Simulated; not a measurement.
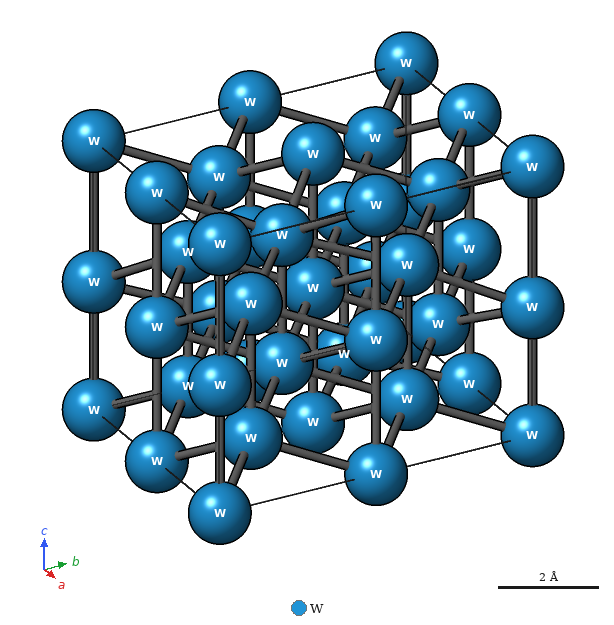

We look at a ball-and-stick model of the crystal slightly off an axis. The conventional unit cell is outlined; an atom on or near a face, edge or corner is repeated at each equivalent position.

Cell constants: a = 9.04 Å, b = 9.04 Å, c = 5.53 Å, α = 90.00°, β = 90.00°, γ = 120.00°.

The composition is W.

> Which Bravais lattice does it have?

Rhombohedral (trigonal R) lattice; the crystal system is trigonal.

> What is the coordination of W?

Each W has eight W in a distorted cubic arrangement at about 2.6 to 2.9 Å. Some metal-metal contacts may not be counted.

> Does the bonding give isolated units, chains, sheets or a framework?

The bonds build a three-dimensional framework.

Starting structure: a measured structure from the Crystallography Open Database. The cell was then strained or its atoms displaced on purpose. It went into a calculation with the program.

At this level of theory the cell isn't at rest (force components up to 1.3 eV/Å), so its distances can differ from those at equilibrium, the more so the softer the solid.

Time and hardware: the PBE single point behind this (8 atoms in its input) took 60 s of wall time on 2 threads of Intel Xeon at 2.5 GHz (Skylake/Cascade Lake), with a peak memory of 0.93 GiB. The host was shared with other jobs. The program was a development build.
